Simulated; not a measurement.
Single-point calculation, with input and output: Zn₁₂In₃Ga₄SnO₂₄ (part 3 of 3)

Continued. System: Zn₁₂In₃Ga₄SnO₂₄ (defect cell, 44 atoms in the cell). Method: DFT PBE, scalar-relativistic, plane waves, PAW, spin-polarised; cutoff 420 eV, 2×2×1 k-mesh, Gaussian smearing of 0.05 eV, collinear spins. The structure derives from a Materials Project entry.

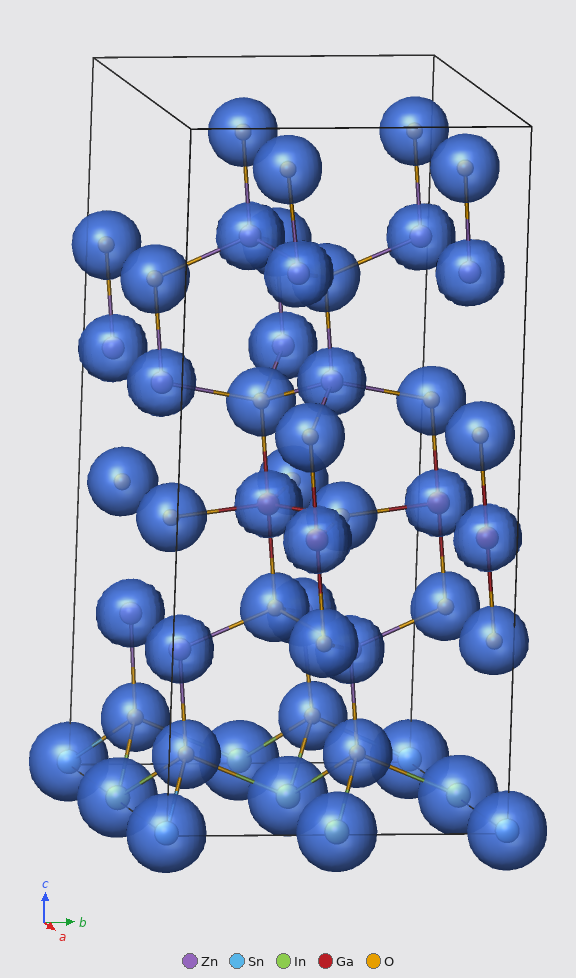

*Isosurface of the valence pseudo-density at 1.5 e/Å³ (blue), seen slightly off an axis. Sticks mark near contacts. The outline is the calculation cell.*

At this value the density breaks into separate islands; it holds about 65 % of the electrons treated as valence (semicore included). It is pinched off along the Ga–O (1.93 Å), Zn–O (2.00 Å), Sn–O (2.14 Å) and In–O (2.20 Å) contacts. On the grid the lowest density along these lines, outside the cores, is 0.66 e/Å³ (Ga–O, 1.93 Å), 0.49 e/Å³ (Zn–O, 2.00 Å), 0.57 e/Å³ (Sn–O, 2.14 Å) and 0.49 e/Å³ (In–O, 2.20 Å).

The run behind this (44 atoms in its input) took 3.5 min of wall time on 4 threads of AMD EPYC 7R43 (Zen 3), with a peak memory of 2.9 GiB. The host was shared with other jobs. The program was a development build.
